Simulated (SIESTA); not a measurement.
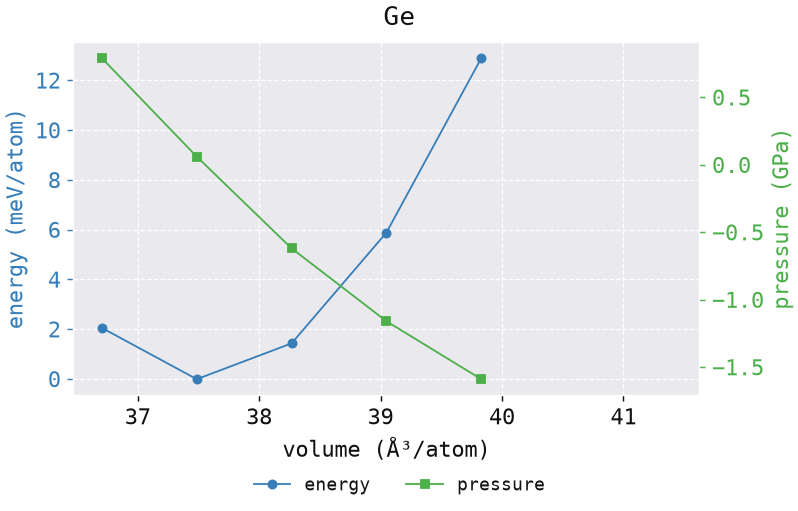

The figure shows the energy and pressure against volume for Ge, space group P6_3mc (No. 186).

Structure:
```
CELL_PARAMETERS angstrom
4.05040 0.00000 0.00000
-2.02520 3.50775 0.00000
0.00000 0.00000 10.99336
ATOMIC_POSITIONS crystal
Ge 0.66667 0.33333 0.41485
Ge 0.33333 0.66667 0.91485
Ge 0.00000 0.00000 0.47745
Ge 0.00000 0.00000 0.97745
```

How it was computed, with SIESTA 5.4.2: DFT in numerical atomic orbitals with pseudopotentials, no spin polarisation; energies at scaled volumes of the given cell, shape and fractions fixed, counted from the fit's minimum, third-order Birch-Murnaghan fit. Level: PBEsol.

k mesh 8×8×3; occupations Fermi–Dirac; smearing width 0.05 eV; potentials PseudoDojo 0.4 standard, converted to PSML, two zetas on semicore shells; program settings basis DZP, mesh cutoff 800 Ry.

The points at volume 40.61 Å³/atom and 41.39 Å³/atom are left out of the plot. What values does the calculation give there?

| volume (Å³/atom) | energy (meV/atom) | pressure (GPa) |
| --- | --- | --- |
| 40.61 | 21.70 | −2.02 |
| 41.39 | 32.65 | −2.45 |

Keep in mind: mulliken charges mean little with such far-reaching orbitals; the atomic fractions, and in a volume scan the shape, are frozen while scaling, which makes layered, chain and framework solids too stiff.

Time and hardware: the PBEsol equation of state behind this (4 atoms in its input) took 10 min on one thread of Intel Xeon Platinum 8375C (Ice Lake). The host was shared with other jobs, which can slow a run.
